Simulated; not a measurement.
# Nudged elastic band of Al$_{4}$Ga$_{4}$HN$_{8}$ (charge +1) (part 2 of 3)

Continued. System: Al$_{4}$Ga$_{4}$HN$_{8}$ (defect cell, 17 atoms in the cell, total charge +1). Method: DFT PBE, scalar-relativistic, plane waves, PAW, no spin polarisation; cutoff 420 eV, 3×3×3 k-mesh, Gaussian smearing of 0.02 eV. The structure derives from a Materials Project entry. It belongs to a series of runs on one base structure; here: climbing-image band for the jump of H by 1.26 A.

Geometry of the input (Å; fractional positions):
```
3.1683  3.1683  -4.4631
-3.1683  3.1683  4.4631
3.1683  -3.1683  4.4631
Al 0.4972  0.4969  0.5010
Al 0.5113  0.0010  -0.0090
Al 0.0003  -0.0010  0.5000
Al 0.0016  0.5028  0.0023
Ga 0.4964  0.4963  -0.0041
Ga 0.5152  0.0023  0.5284
Ga -0.0250  0.0023  -0.0117
Ga 0.0017  0.4963  0.5012
N  0.2484  0.3656  0.6185
N  0.2696  0.8977  0.1294
N  0.7486  0.8650  0.6177
N  0.7522  0.3706  0.1196
N  0.2497  0.3831  0.1308
N  0.2462  0.8758  0.6299
N  0.7471  0.8758  0.1309
N  0.7536  0.3831  0.6346
H  0.3995  0.1000  0.2013
```

**The program's output, continued**
```
SCF iter   1: F=—  HF=-20392.315086 eV  |F-HF|=—  |Δ(HF+E_count)|=         —  Δρ=9.35e-3  dr2=7.38e-2  ethr=7.04e-5  ⟨swp⟩=4.3  Hψ=4460  notcnv=0
preconditioner: auto → Resta (q_TF=auto, 2.492 Å⁻¹)  ε∞=4.3  [insulator: Δε(μ)=2.468 eV  Ē_g=15.474 eV  σ=0.020 eV  W_gap=1.00  n_scr=58 (ndim 8)  ℏωp=28.3 eV  f_vac=0.000  D(μ)=0.00/eV (n_scr^D=0)  ε∞_Penn≈4.3]
SCF iter   2: F=—  HF=-20392.296667 eV  |F-HF|=—  |Δ(HF+E_count)|=   1.84e-2  Δρ=4.46e-3  dr2=1.74e-2  ethr=7.04e-5  ⟨swp⟩=2.4  Hψ=1834  notcnv=0
SCF iter   3: F=—  HF=-20392.293418 eV  |F-HF|=—  |Δ(HF+E_count)|=   3.25e-3  Δρ=1.13e-3  dr2=2.05e-3  ethr=1.68e-5  ⟨swp⟩=3.1  Hψ=1964  notcnv=0
SCF iter   4: F=—  HF=-20392.293200 eV  |F-HF|=—  |Δ(HF+E_count)|=   2.17e-4  Δρ=3.35e-4  dr2=2.07e-4  ethr=1.97e-6  ⟨swp⟩=2.0  Hψ=1866  notcnv=0
SCF iter   5: F=—  HF=-20392.293200 eV  |F-HF|=—  |Δ(HF+E_count)|=   2.07e-7  Δρ=1.12e-4  dr2=2.34e-5  ethr=1.99e-7  ⟨swp⟩=2.3  Hψ=1471  notcnv=0
SCF iter   6: F=—  HF=-20392.293284 eV  |F-HF|=—  |Δ(HF+E_count)|=   8.37e-5  Δρ=3.30e-5  dr2=2.36e-6  ethr=2.25e-8  ⟨swp⟩=2.0  Hψ=1675  notcnv=0
SCF iter   7: F=—  HF=-20392.293284 eV  |F-HF|=—  |Δ(HF+E_count)|=   4.70e-7  Δρ=1.65e-5  dr2=5.14e-7  ethr=2.27e-9  ⟨swp⟩=2.0  Hψ=1677  notcnv=0
SCF iter   8: F=-20392.293284 eV  HF=-20392.293284 eV  |F-HF|=1.90e-8  |Δ(HF+E_count)|=   1.16e-7  Δρ=4.32e-6  dr2=4.27e-8  ethr=9.62e-11  ⟨swp⟩=3.0  Hψ=3443  notcnv=0
SCF 6 converged in 8 iterations: F = -20392.293284 eV  dr2 = 4.27e-8
NEB image 2
iter 1 solved again at ethr=8.63e-5 eV; its pass at ethr=3.10e-3 eV (dr2=8.97e-2 eV) is discarded
SCF iter   1: F=—  HF=-20391.692578 eV  |F-HF|=—  |Δ(HF+E_count)|=         —  Δρ=1.05e-2  dr2=8.99e-2  ethr=8.63e-5  ⟨swp⟩=4.4  Hψ=4548  notcnv=0
preconditioner: auto → Resta (q_TF=auto, 2.492 Å⁻¹)  ε∞=4.4  [insulator: Δε(μ)=2.226 eV  Ē_g=15.403 eV  σ=0.020 eV  W_gap=1.00  n_scr=58 (ndim 8)  ℏωp=28.3 eV  f_vac=0.000  D(μ)=0.00/eV (n_scr^D=0)  ε∞_Penn≈4.4]
SCF iter   2: F=—  HF=-20391.671579 eV  |F-HF|=—  |Δ(HF+E_count)|=   2.10e-2  Δρ=5.19e-3  dr2=2.51e-2  ethr=8.63e-5  ⟨swp⟩=2.4  Hψ=1826  notcnv=0
SCF iter   3: F=—  HF=-20391.666755 eV  |F-HF|=—  |Δ(HF+E_count)|=   4.82e-3  Δρ=5.87e-4  dr2=8.33e-4  ethr=2.41e-5  ⟨swp⟩=3.6  Hψ=2000  notcnv=0
SCF iter   4: F=—  HF=-20391.666748 eV  |F-HF|=—  |Δ(HF+E_count)|=   6.95e-6  Δρ=2.66e-4  dr2=1.01e-4  ethr=8.01e-7  ⟨swp⟩=2.0  Hψ=1714  notcnv=0
SCF iter   5: F=—  HF=-20391.666652 eV  |F-HF|=—  |Δ(HF+E_count)|=   9.61e-5  Δρ=8.57e-5  dr2=2.04e-5  ethr=9.74e-8  ⟨swp⟩=2.0  Hψ=1686  notcnv=0
SCF iter   6: F=—  HF=-20391.666765 eV  |F-HF|=—  |Δ(HF+E_count)|=   1.12e-4  Δρ=2.84e-5  dr2=3.38e-6  ethr=1.96e-8  ⟨swp⟩=2.0  Hψ=1664  notcnv=0
SCF iter   7: F=—  HF=-20391.666764 eV  |F-HF|=—  |Δ(HF+E_count)|=   4.19e-7  Δρ=6.04e-6  dr2=1.17e-7  ethr=3.25e-9  ⟨swp⟩=2.0  Hψ=1302  notcnv=0
SCF iter   8: F=-20391.666764 eV  HF=-20391.666764 eV  |F-HF|=1.57e-8  |Δ(HF+E_count)|=  5.64e-10  Δρ=2.52e-6  dr2=9.19e-9  ethr=9.62e-11  ⟨swp⟩=4.0  Hψ=3124  notcnv=0
SCF 7 converged in 8 iterations: F = -20391.666764 eV  dr2 = 9.19e-9
NEB image 3
iter 1 solved again at ethr=7.04e-5 eV; its pass at ethr=3.10e-3 eV (dr2=7.32e-2 eV) is discarded
SCF iter   1: F=—  HF=-20392.315086 eV  |F-HF|=—  |Δ(HF+E_count)|=         —  Δρ=9.35e-3  dr2=7.38e-2  ethr=7.04e-5  ⟨swp⟩=4.4  Hψ=4462  notcnv=0
SCF iter   2: F=—  HF=-20392.296668 eV  |F-HF|=—  |Δ(HF+E_count)|=   1.84e-2  Δρ=4.46e-3  dr2=1.74e-2  ethr=7.04e-5  ⟨swp⟩=2.4  Hψ=1834  notcnv=0
SCF iter   3: F=—  HF=-20392.293417 eV  |F-HF|=—  |Δ(HF+E_count)|=   3.25e-3  Δρ=1.13e-3  dr2=2.05e-3  ethr=1.68e-5  ⟨swp⟩=3.1  Hψ=1962  notcnv=0
SCF iter   4: F=—  HF=-20392.293202 eV  |F-HF|=—  |Δ(HF+E_count)|=   2.16e-4  Δρ=3.35e-4  dr2=2.07e-4  ethr=1.97e-6  ⟨swp⟩=2.0  Hψ=1866  notcnv=0
SCF iter   5: F=—  HF=-20392.293205 eV  |F-HF|=—  |Δ(HF+E_count)|=   3.50e-6  Δρ=1.12e-4  dr2=2.34e-5  ethr=1.99e-7  ⟨swp⟩=2.3  Hψ=1471  notcnv=0
SCF iter   6: F=—  HF=-20392.293284 eV  |F-HF|=—  |Δ(HF+E_count)|=   7.86e-5  Δρ=3.30e-5  dr2=2.36e-6  ethr=2.25e-8  ⟨swp⟩=2.0  Hψ=1675  notcnv=0
SCF iter   7: F=—  HF=-20392.293284 eV  |F-HF|=—  |Δ(HF+E_count)|=   4.70e-7  Δρ=1.65e-5  dr2=5.14e-7  ethr=2.27e-9  ⟨swp⟩=2.0  Hψ=1677  notcnv=0
SCF iter   8: F=-20392.293284 eV  HF=-20392.293284 eV  |F-HF|=1.89e-8  |Δ(HF+E_count)|=   1.16e-7  Δρ=4.32e-6  dr2=4.27e-8  ethr=9.62e-11  ⟨swp⟩=3.0  Hψ=3443  notcnv=0
SCF 8 converged in 8 iterations: F = -20392.293284 eV  dr2 = 4.27e-8
NEB iter   2: max|band force component| = 1.654e0 eV/Å  barrier→ = 1.0843 eV  barrier← = 1.0843 eV  Δτ_max = 0.2000 Å  (24 SCF iters)
[... from here on the SCF iterations and repeated set-up lines of each step are left out, up to the last step ...]
NEB image 1
SCF 9 converged in 9 iterations: F = -20392.018593 eV  dr2 = 4.88e-8
NEB image 2
SCF 10 converged in 9 iterations: F = -20391.813895 eV  dr2 = 8.95e-9
NEB image 3
SCF 11 converged in 9 iterations: F = -20392.018591 eV  dr2 = 4.78e-8
NEB iter   3: max|band force component| = 4.586e0 eV/Å  barrier→ = 0.9372 eV  barrier← = 0.9372 eV  Δτ_max = 0.0987 Å  (27 SCF iters)
NEB image 1
SCF 12 converged in 9 iterations: F = -20392.528621 eV  dr2 = 2.65e-8
NEB image 2
SCF 13 converged in 8 iterations: F = -20391.869409 eV  dr2 = 5.36e-8
NEB image 3
SCF 14 converged in 9 iterations: F = -20392.528630 eV  dr2 = 2.64e-8
NEB iter   4: max|band force component| = 7.133e-1 eV/Å  barrier→ = 0.8816 eV  barrier← = 0.8816 eV  Δτ_max = 0.0501 Å  (26 SCF iters)
NEB image 1
SCF 15 converged in 8 iterations: F = -20392.560654 eV  dr2 = 2.95e-8
NEB image 2
SCF 16 converged in 6 iterations: F = -20391.873400 eV  dr2 = 4.42e-8
NEB image 3
SCF 17 converged in 8 iterations: F = -20392.560656 eV  dr2 = 2.93e-8
NEB iter   5: max|band force component| = 1.341e-1 eV/Å  barrier→ = 0.8777 eV  barrier← = 0.8777 eV  CI = image 2  Δτ_max = 0.0061 Å  (22 SCF iters)
NEB image 1
iter 1 solved again at ethr=7.09e-7 eV; its pass at ethr=3.10e-3 eV (dr2=7.37e-4 eV) is discarded
SCF iter   1: F=—  HF=-20392.564862 eV  |F-HF|=—  |Δ(HF+E_count)|=         —  Δρ=9.02e-4  dr2=7.54e-4  ethr=7.09e-7  ⟨swp⟩=4.1  Hψ=3155  notcnv=0  defer=1
preconditioner: auto → Resta (q_TF=auto, 2.492 Å⁻¹)  ε∞=4.3  [insulator: Δε(μ)=2.559 eV  Ē_g=15.549 eV  σ=0.020 eV  W_gap=1.00  n_scr=58 (ndim 8)  ℏωp=28.3 eV  f_vac=0.000  D(μ)=0.00/eV (n_scr^D=0)  ε∞_Penn≈4.3]
SCF iter   2: F=—  HF=-20392.564649 eV  |F-HF|=—  |Δ(HF+E_count)|=   2.13e-4  Δρ=4.27e-4  dr2=1.71e-4  ethr=7.09e-7  ⟨swp⟩=3.0  Hψ=1702  notcnv=0
SCF iter   3: F=—  HF=-20392.564606 eV  |F-HF|=—  |Δ(HF+E_count)|=   4.27e-5  Δρ=9.16e-5  dr2=1.56e-5  ethr=1.64e-7  ⟨swp⟩=2.0  Hψ=1652  notcnv=0
SCF iter   4: F=—  HF=-20392.564751 eV  |F-HF|=—  |Δ(HF+E_count)|=   1.45e-4  Δρ=3.25e-5  dr2=3.33e-6  ethr=1.50e-8  ⟨swp⟩=2.0  Hψ=1664  notcnv=0
SCF iter   5: F=—  HF=-20392.564750 eV  |F-HF|=—  |Δ(HF+E_count)|=   4.02e-7  Δρ=1.38e-5  dr2=5.52e-7  ethr=3.21e-9  ⟨swp⟩=2.9  Hψ=1938  notcnv=0
SCF iter   6: F=-20392.564750 eV  HF=-20392.564750 eV  |F-HF|=2.80e-8  |Δ(HF+E_count)|=   1.23e-7  Δρ=4.83e-6  dr2=4.83e-8  ethr=9.62e-11  ⟨swp⟩=4.3  Hψ=3224  notcnv=0
SCF 18 converged in 6 iterations: F = -20392.564750 eV  dr2 = 4.83e-8
NEB image 2
iter 1 solved again at ethr=2.00e-7 eV; its pass at ethr=3.10e-3 eV (dr2=2.08e-4 eV) is discarded
SCF iter   1: F=—  HF=-20391.873653 eV  |F-HF|=—  |Δ(HF+E_count)|=         —  Δρ=4.26e-4  dr2=2.21e-4  ethr=2.00e-7  ⟨swp⟩=2.8  Hψ=2971  notcnv=0
preconditioner: auto → Resta (q_TF=auto, 2.492 Å⁻¹)  ε∞=4.3  [insulator: Δε(μ)=2.527 eV  Ē_g=15.466 eV  σ=0.020 eV  W_gap=1.00  n_scr=58 (ndim 8)  ℏωp=28.3 eV  f_vac=0.000  D(μ)=0.00/eV (n_scr^D=0)  ε∞_Penn≈4.3]
SCF iter   2: F=—  HF=-20391.873592 eV  |F-HF|=—  |Δ(HF+E_count)|=   6.10e-5  Δρ=1.97e-4  dr2=4.69e-5  ethr=2.00e-7  ⟨swp⟩=2.4  Hψ=1581  notcnv=0
SCF iter   3: F=—  HF=-20391.873797 eV  |F-HF|=—  |Δ(HF+E_count)|=   2.05e-4  Δρ=5.96e-5  dr2=5.93e-6  ethr=4.51e-8  ⟨swp⟩=2.0  Hψ=1590  notcnv=0
SCF iter   4: F=—  HF=-20391.873796 eV  |F-HF|=—  |Δ(HF+E_count)|=   7.71e-7  Δρ=1.78e-5  dr2=6.81e-7  ethr=5.70e-9  ⟨swp⟩=2.0  Hψ=1349  notcnv=0
SCF iter   5: F=-20391.873796 eV  HF=-20391.873796 eV  |F-HF|=7.93e-8  |Δ(HF+E_count)|=   2.00e-8  Δρ=6.81e-6  dr2=8.80e-8  ethr=9.62e-11  ⟨swp⟩=4.0  Hψ=3180  notcnv=0
SCF 19 converged in 5 iterations: F = -20391.873796 eV  dr2 = 8.80e-8
NEB image 3
iter 1 solved again at ethr=7.08e-7 eV; its pass at ethr=3.10e-3 eV (dr2=7.37e-4 eV) is discarded
SCF iter   1: F=—  HF=-20392.564869 eV  |F-HF|=—  |Δ(HF+E_count)|=         —  Δρ=9.02e-4  dr2=7.53e-4  ethr=7.08e-7  ⟨swp⟩=4.1  Hψ=3136  notcnv=0  defer=1
SCF iter   2: F=—  HF=-20392.564657 eV  |F-HF|=—  |Δ(HF+E_count)|=   2.13e-4  Δρ=4.26e-4  dr2=1.71e-4  ethr=7.08e-7  ⟨swp⟩=3.0  Hψ=1702  notcnv=0
SCF iter   3: F=—  HF=-20392.564616 eV  |F-HF|=—  |Δ(HF+E_count)|=   4.09e-5  Δρ=9.14e-5  dr2=1.55e-5  ethr=1.64e-7  ⟨swp⟩=2.0  Hψ=1652  notcnv=0
SCF iter   4: F=—  HF=-20392.564755 eV  |F-HF|=—  |Δ(HF+E_count)|=   1.39e-4  Δρ=3.25e-5  dr2=3.33e-6  ethr=1.49e-8  ⟨swp⟩=2.0  Hψ=1665  notcnv=0
SCF iter   5: F=—  HF=-20392.564754 eV  |F-HF|=—  |Δ(HF+E_count)|=   4.02e-7  Δρ=1.38e-5  dr2=5.53e-7  ethr=3.20e-9  ⟨swp⟩=2.9  Hψ=1937  notcnv=0
SCF iter   6: F=-20392.564754 eV  HF=-20392.564754 eV  |F-HF|=2.79e-8  |Δ(HF+E_count)|=   1.23e-7  Δρ=4.83e-6  dr2=4.83e-8  ethr=9.62e-11  ⟨swp⟩=4.3  Hψ=3224  notcnv=0
SCF 20 converged in 6 iterations: F = -20392.564754 eV  dr2 = 4.83e-8
NEB image 1
NSCF: frozen V_eff on 14 k-points
NEB image 3
NSCF: frozen V_eff on 14 k-points
NEB image 2
NSCF: frozen V_eff on 14 k-points
the band table was solved once a step of the walk had ended and its energy, with any forces and stress, was formed, with the checks that follow a solve (4434 applications of the Hamiltonian). They found nothing against the state; the energy, forces and stress were not computed again (output.eigenvalues in the input reference)
NEB iter   6: max|band force component| = 3.736e-2 eV/Å  barrier→ = 0.8773 eV  barrier← = 0.8773 eV  CI = image 2  Δτ_max = 0.0000 Å  (17 SCF iters)
```

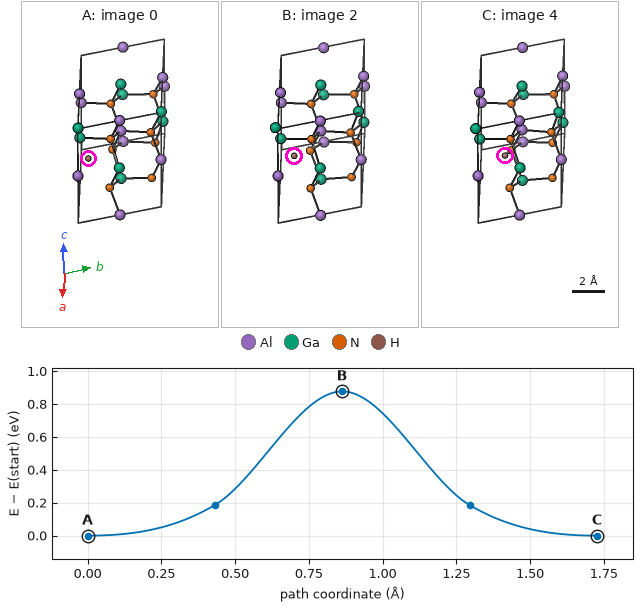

Images of the last band (counted from 0; ball-and-stick, simulation cell, seen at an oblique angle), with the moving atom and its periodic copies ringed, above the energy along the path; the line is a cubic interpolation that uses the forces. The highest image is number 2, 0.877 eV above the start and 0.877 eV above the end (the climbing image); start and end have the same energy. The path is 1.73 Å long, and H17 moves most (1.26 Å). The band converged in 6 iterations.

```
SCF converged after 5 iterations
Free energy (F): -20391.873796 eV
Harris-Foulkes:  -20391.873796 eV  (|F-HF|=7.93e-8)
Internal energy: -20391.873796 eV  (E = F + TS)
E sigma→0 (E₀):  -20391.873796 eV
Fermi energy:    9.416685 eV
--- Per-component energies (eV) ---
  E_band       = -18.693892
  E_kinetic    = 1617.631443
  E_local      = -10005.821501  (includes V_loc(G=0)·N_el)
  E_nonlocal   = 2116.793089
  E_hartree    = 4529.349592
  E_xc         = -919.493390
  E_vxc        = -964.534640  (∫ρ·V_xc dr)
  E_paw        = -10860.510076  (= ΣΔE_a)
  E_vpaw       = -1841.472799  (= ΣTr[D̂ρ^β])
  E_aug_tail   = -0.000446  (compensation charges beyond the density's cutoff)
  E_ewald      = -6869.822507
  E_smearing   = -0.000000  (= −TS)
  E_closure    = 0.000000  (closes the sum)
  E_deformation_potential = 17.356759  (in the stress; not in F)
  Σ components = -20391.873796   (vs F -20391.873796, Δ=0.00e0)
--- Forces (eV/Å), atoms counted from 1 ---
  atom   1  Al    -0.01993154    -0.00092961     0.00456099
  atom   2  Al    -0.00092921    -0.01993808    -0.00455443
  atom   3  Al    -0.00261743    -0.00261744     0.00000039
  atom   4  Al    -0.00134276    -0.00134817    -0.00000582
  atom   5  Ga    -0.01418829    -0.00743748     0.01333970
  atom   6  Ga    -0.00744744    -0.01418345    -0.01334297
  atom   7  Ga     0.00863158     0.00862385    -0.00000429
  atom   8  Ga     0.00594170     0.00593788    -0.00000117
  atom   9  N      0.00276104     0.00071624    -0.00131693
  atom  10  N      0.00506144     0.00256783    -0.00031845
  atom  11  N      0.00566928     0.00308094     0.00049956
  atom  12  N      0.00563141     0.01043493    -0.00263384
  atom  13  N      0.00257049     0.00506139     0.00031537
  atom  14  N      0.00071853     0.00275988     0.00131361
  atom  15  N      0.00307968     0.00567078    -0.00049729
  atom  16  N      0.01043321     0.00563158     0.00263474
  atom  17  H     -0.00398307    -0.00397242     0.00001032
  max |Σ_I F_I| component: 5.87e-5 eV/Å
--- Band table (eV; the first three rows and the last of 14) ---
  k-point 0: bands = ["-7.5170", "-6.4602", "-6.2313", "-6.0710", "-5.9905", "-5.7713", "-5.7071", "-5.6628", "-5.1421", "-5.0398", "-4.9449", "-4.8963", "-4.6666", "-4.6414", "-4.6133", "-4.5997", "-4.5884", "-4.5878", "-4.5800", "-4.3955", "-4.3648", "-4.1153", "-4.1032", "-3.7697", "-3.6638", "-3.4504", "-3.3109", "-3.2710", "0.9855", "1.5876", "1.6294", "2.1854", "2.2360", "2.6466", "3.1991", "5.2260", "5.8446", "5.8661", "5.9786", "5.9826", "6.0372", "6.9423", "7.1947", "7.2292", "7.2780", "7.4677", "7.5222", "7.5585", "7.5781", "8.0057", "8.1476", "8.1532", "10.6802", "11.3495", "11.3919", "11.7991", "12.9213", "13.3067", "13.3193", "14.5403", "14.6494", "15.1634", "16.2204", "16.9404", "17.1283", "17.3860", "17.5248", "18.0937", "18.3020"]
  k-point 1: bands = ["-7.2799", "-6.4951", "-6.2698", "-6.0671", "-5.9787", "-5.8059", "-5.7488", "-5.6808", "-5.1341", "-5.0389", "-4.9535", "-4.8925", "-4.7611", "-4.6340", "-4.6120", "-4.6071", "-4.5959", "-4.5853", "-4.5659", "-4.4248", "-4.3752", "-4.3541", "-4.0091", "-3.7853", "-3.7424", "-3.5537", "-3.4728", "-3.3415", "1.3062", "2.1260", "2.4716", "2.6767", "3.0142", "3.2516", "3.5006", "4.9173", "5.1971", "5.3102", "5.8265", "5.9991", "6.0741", "6.2092", "6.2933", "6.3498", "6.4462", "6.8307", "6.9492", "7.1260", "7.5170", "7.5340", "7.9202", "7.9880", "11.7735", "12.2944", "12.5804", "12.8274", "13.4154", "13.9285", "14.3681", "14.8057", "15.4515", "15.6324", "15.8777", "16.2192", "16.5409", "17.0300", "17.6043", "18.1471", "18.5309"]
```

A run of the PBE path search behind this (17 atoms in its input) needed 72 s on 4 threads of Intel Xeon Platinum 8488C (Sapphire Rapids), with a peak memory of 1.2 GiB. Launch command: `dft run input.yaml --threads 4 --pin off --max-ram 8192MiB --backend cpu --events-out ev --progress --plain --runs-dir out`. The host was shared, so the time is rough. The program was a development build.
